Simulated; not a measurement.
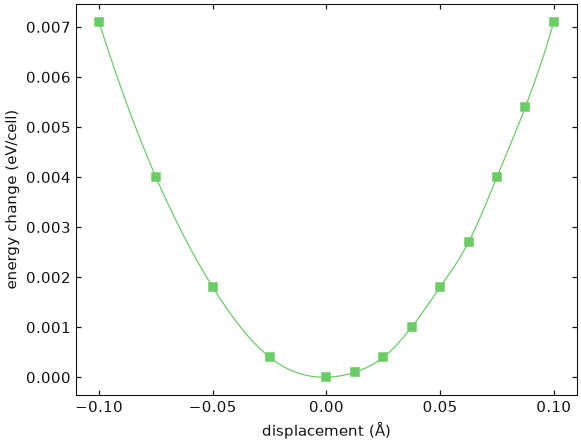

Plotted: energy change against displacement.

How it was computed, with an electronic-structure code: all atoms of one element of a crystal moved along a line, all else fixed, by plane-wave density functional theory with PAW datasets, free energies less that of the undisturbed cell, pressure positive in compression; scalar-relativistic. Level: LDA, no spin polarisation.

Q: For which of these solids was it computed?
A. LiF, P6_3mc (No. 186), 9.8 Å³/atom, moved element Li, direction [0.70711, -0.70711, 0.0]
B. BaC₂, R-3m (No. 166), 19.7 Å³/atom, moved element C, direction [0.0, 0.0, 1.0]
C. MgO, Fm-3m (No. 225), 9.7 Å³/atom, moved element O, direction [0.0, 0.0, 1.0]

A: B, BaC₂: energy change from 0.0000 eV/cell to 0.0071 eV/cell. The others give: LiF, energy change from 0.0000 eV/cell to 0.3915 eV/cell; MgO, energy change from 0.0000 eV/cell to 0.0205 eV/cell.

For BaC₂, limits of the calculation: odd k mesh can miss points on the zone edge; reference crystal is not relaxed.

For LiF, limits of the calculation: odd k mesh can miss points on the zone edge; reference crystal is not relaxed.

For MgO, limits of the calculation: reference crystal is not relaxed.

Time and hardware: 27 of the runs behind this (LDA single point; inputs of 2 to 4 atoms) took 0.62 to 9.1 s of wall time each (median 3.8 s), on one thread (processor not recorded). The program was a development build.
